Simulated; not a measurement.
## A point defect in Al2O3: an electron-density study

Supercell: a = 9.36 Å, b = 9.74 Å, c = 10.62 Å, α = 114.31°, β = 90.00°, γ = 108.68°.

These are results of DFT PBE, scalar-relativistic, plane waves, PAW, not measurements.

Core electrons are frozen (PAW), so the maps are meaningful between the atoms, not at the nuclei.

### 1. The defect

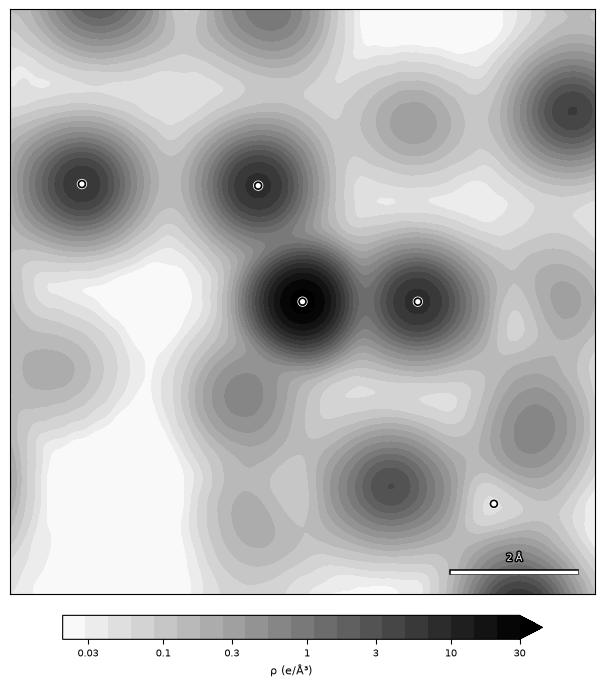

A point defect in Al2O3, in a 60-site supercell (relaxed): valence pseudo-density, on a plane through the defect site (centre) and two of its neighbours; periodic copies of the defect may show near the edges. Circles mark nuclei.

Host space group Pnnm; k mesh 2×2×1, Gaussian smearing of 0.05 eV; spin-polarised. The whole host distorts in the relaxation (its database cell isn't a minimum at this level), so more than the defect changes. The host cell comes from a database of computed structures, not from a measurement. Periodic copies of the defect are only 9.4 Å apart, so its states may overlap. The defect started at one place with small seeded moments; other sites and spin states weren't tried.

> Which defect is it: Hf on an aluminium site, an oxygen vacancy or interstitial H?

Hf on an aluminium site: the site holds an atom whose density differs from that of its host twins. Counted by group (filled d shells left out), the cell holds 1 valence electron more than the perfect one, and no moment. The electron count is odd, yet no moment remains: both spins share partly filled bands (by smearing, or filled at some k-points only), which isn't shown to be the ground state.

### 2. States near the Fermi level

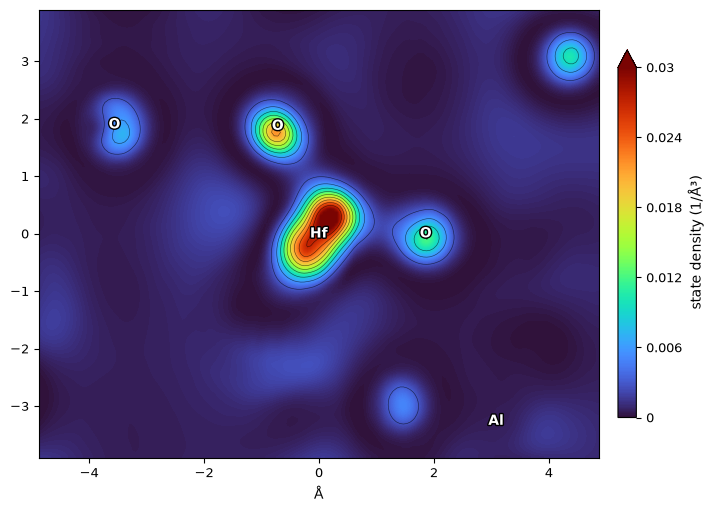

Hf on an aluminium site in Al2O3 (60-site supercell, relaxed). Density of the Kohn–Sham states between −0.25 and +0.25 eV from the Fermi level, scaled to one electron: a map on a plane through the defect site (centre) and two of its neighbours; periodic copies of the defect may show near the edges.

> Describe this state.

The summed density of these states is spread over much of the cell: about 20 % lies on the five atoms within 2.1 Å of the site, out of 60.
- Shares are sums over atomic cells sized by the Bader volumes.
- Projected on a minimal set of atomic orbitals, a measure other than the cells, its character is Al 3s (30 %), O 2s (20 %) and Al 3p (20 %).
- The window holds 2.5 one-electron states a cell.
- The perfect supercell's gap on this k mesh is 3.5 eV (semilocal functionals narrow gaps, and a coarse mesh can miss the band edges).
- The defect cell has no gap at its Fermi level, and these states belong to a host band.

### 3. Changing the charge

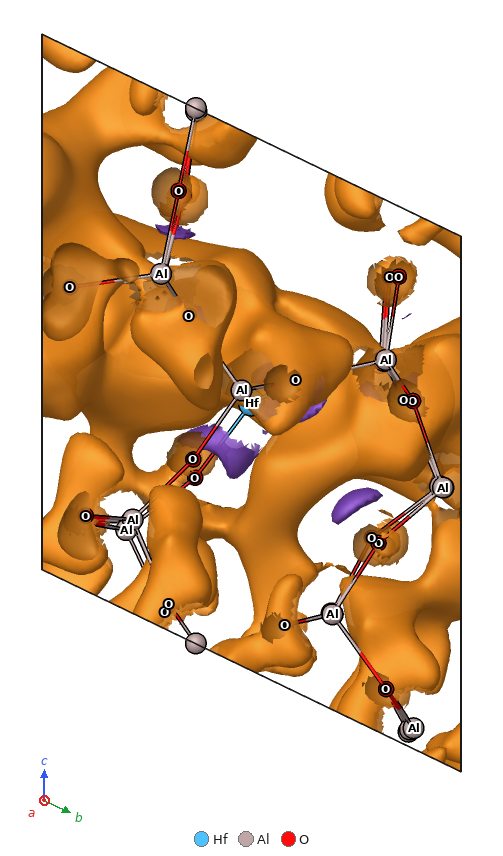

Hf on an aluminium site in Al2O3 (60-site supercell, charge +1 at the neutral defect's positions). Change of density from the neutral defect, for each electron removed, positive where density is lost: orange surfaces at +0.002 and purple ones at −0.002 1/Å³, in the supercell (defect at the centre) seen along the a axis (the regions close to the nuclei are left out). Cores are masked to 1.0 Å (Hf), 0.8 Å (Al) and 0.6 Å (O).

Host space group Pnnm; k mesh 2×2×1, Gaussian smearing of 0.05 eV; spin-polarised; the charge is compensated by a uniform background, with no correction for the cell's size. The whole host distorts in the relaxation (its database cell isn't a minimum at this level), so more than the defect changes. The Hf atom has relaxed 0.9 Å away from where it was put; distances are from its end position. The host cell comes from a database of computed structures, not from a measurement. Periodic copies of the defect are only 9.4 Å apart, so its states may overlap. The defect started at one place with small seeded moments; other sites and spin states weren't tried.

> Where does the charge come from or go?

The map is the change of the whole density, so it holds the host's screening as well as the carrier: about 15 % of it stands above the even share that like atoms far from the site hold, and about 15 % lies on the five atoms within 2.1 Å of the site, out of 60.
Shares are sums over atomic cells sized by the Bader volumes.
Neither charge state keeps a moment in this calculation; in the one with an odd electron count both spins share partly filled bands, which isn't shown to be the ground state.
The neutral cell has no gap at its Fermi level: its highest electrons sit in a partly filled band, so moments needn't be whole; PBE's narrow gaps, its spreading of carriers and the small cell can add to this.

Run times: 2.9 min (neutral defect), 4.6 s (perfect supercell), 56 s (state densities) and 3 min (charged defect), on 4 threads of Intel(R) Xeon(R) 6975P-C (Granite Rapids), on a shared host.
